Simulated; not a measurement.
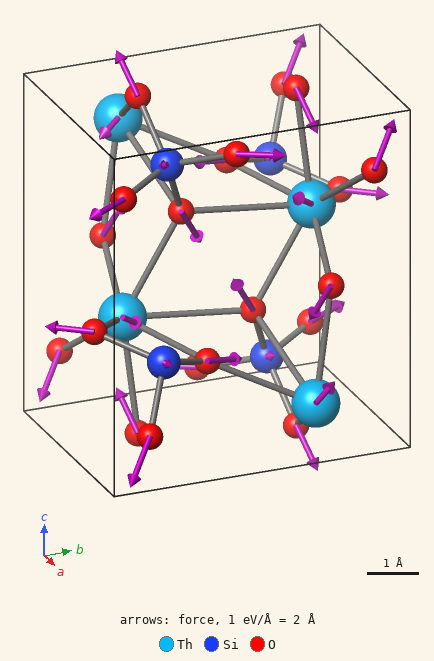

Starting geometry of a crystal of ThSiO4 (built on the ThSiO4-type type) (coarse preliminary run) with the computed forces as purple arrows. The picture is a ball-and-stick view of the reduced cell, seen slightly off an axis. Lengths and directions refer to the drawn axes.

Case: volume 12.767 Å^3/atom.

The calculation used DFT PBE, scalar-relativistic, plane waves, PAW. (plane-wave cutoff 420 eV; k-point mesh 4 × 4 × 4; occupations gaussian; smearing width 0.05 eV; no spin polarisation; cell relaxed at fixed volume; force threshold 0.04 eV/Å; at most 40 steps)

Question: What follows when this structure is relaxed?

Answer: It isn't relaxed: the largest force vector, on O atoms, is 0.60 eV/Å. The final displacements follow the starting forces only in part (cosine between the two patterns 0.50). The energy falls by 0.128 eV per cell of the calculation in 4 accepted moves (5 points after the start). Largest force component: 0.45 eV/Å at the start, 0.016 eV/Å at the end. The pressure goes from 1.71 to −1.08 GPa. At 1 point the geometry stayed and the basis and grid were re-selected for the new cell (energy shift of 0.8 meV per cell of the calculation at most each time). The largest moves relative to the cell, 0.061 Å, are those of O atoms. Largest moves by element: O 0.061 Å, Th 0.047 Å, Si 0.025 Å. The drawn cell changes at constant volume: a 6.530 → 6.563 Å (+0.5 %), b 6.940 → 6.879 Å (−0.9 %), c 7.010 → 7.037 Å (+0.4 %). Among the contacts that change: O–Th 2.746 → 2.635 Å, O–Th 2.439 → 2.496 Å, O–Th 2.478 → 2.503 Å, O–Th 2.372 → 2.397 Å. The space group stays P2_1/c (No. 14). The run took 2.3 min on 8 threads of Arm Neoverse N1, with other jobs on the host, peak memory 2.2 GiB.
